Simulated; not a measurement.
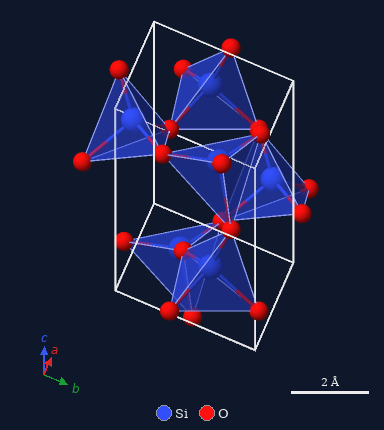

The figure gives a polyhedral picture of the atoms, viewed from a general direction. The edges of the conventional unit cell are marked. Some atoms of the next cells are drawn as well. Cell: a = 4.915 Å, b = 4.915 Å, c = 5.422 Å, α = 90.00°, β = 90.00°, γ = 120.00°.

Caption:

- Chemical formula SiO2.
- Symmetry: P3_2 (No. 145), primitive hexagonal lattice.
- There are 9 atoms in the cell: 3 Si, 6 O.
- The polyhedra are SiO4 tetrahedra; they share corners.
- About every Si there are four O in a distorted tetrahedral arrangement at about 1.4 to 1.8 Å. The O atoms are each bonded to two Si in a bent arrangement at about 1.4 to 1.8 Å.
- The bonds build a three-dimensional framework.

The model was built from a structure as deposited in the Crystallography Open Database. The cell was then strained or its atoms displaced on purpose. The program was used for an electronic-structure calculation on it.

At this level of theory the cell isn't at rest (compressed, at 12 GPa and force components up to 8.9 eV/Å), so its distances can differ from those at equilibrium, the more so the softer the solid.

Timing: the PBE+D3(BJ) single point behind this (9 atoms in its input) took 3 s (wall time) on 2 threads of Intel Xeon Platinum 8488C (Sapphire Rapids), with a peak memory of 0.44 GiB. The host was shared, so the time is rough. The program was a development build.
